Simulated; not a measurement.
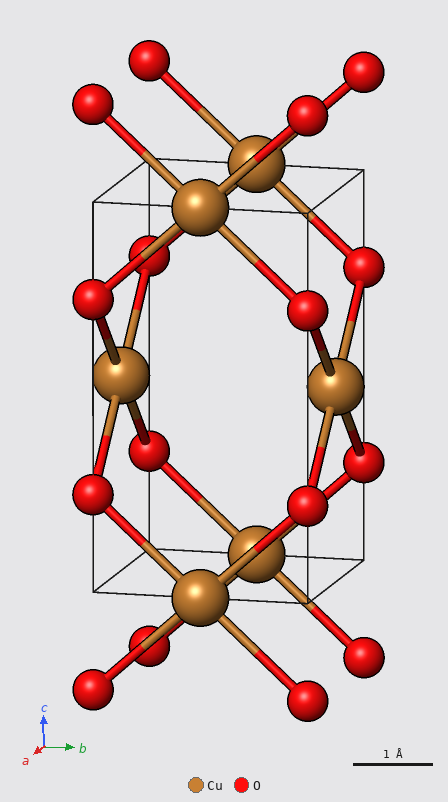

The crystal in a ball-and-stick representation, seen slightly off an axis. The frame is the simulation cell; atoms at its boundary are shown with their periodic copies. A few atoms beyond the faces are included.

The program read this input:
```yaml
crystal:
  lattice:
    - [2.8361358709, -0.0151548093, -0.0039742416]
    - [0.0233306812, 2.836049017, -0.0039499487]
    - [0.0101397317, 0.0100309913, 5.0923891494]
  atoms:
    - { symbol: Cu, position: [0.5, 0.0, 0.5] }
    - { symbol: Cu, position: [0.0, 0.5, 0.0] }
    - { symbol: O, position: [0.0002557345, 0.999738706, 0.2500003705] }
    - { symbol: O, position: [0.9997442655, 0.000261294, 0.7499996295] }
basis:
  ecutwfc: 420
kpoints:
  mp_grid: { grid: [16, 16, 10] }
hamiltonian:
  xc: pbesol
scf:
  occupations: { method: gaussian, width: 0.15 }
output:
  forces: true
  stress: true
  eigenvalues: true
```
Run as:
```sh
dft run input.yaml --threads 1 --pin off --max-ram 2560MiB --backend cpu --events-out ev --progress --plain --runs-dir out
```

All computed values are from the program, DFT PBEsol, scalar-relativistic, plane waves, PAW. Settings: a plane-wave cutoff of 420 eV, k-grid 16×16×10, Gaussian smearing of 0.15 eV, no spin polarisation.

### Does the calculation give a band gap?

No gap: in this calculation bands cross the Fermi level.

### How far is the cell from zero pressure?

The computed pressure is 6.7 GPa (compressed: it would expand).

Its origin is a structure listed in the Materials Project. The cell was then strained or its atoms displaced on purpose. A calculation with the program used it as input.

At this level of theory the run's own cell isn't at rest (compressed, at 7 GPa), so its distances can differ from those at equilibrium, the more so the softer the solid.

Cost: the PBEsol single point behind this (4 atoms in its input) needed 47 s of wall time on one thread of virtual AMD Turin (Zen 5), with a peak memory of 1.3 GiB. The host was shared, and the program was a development build.
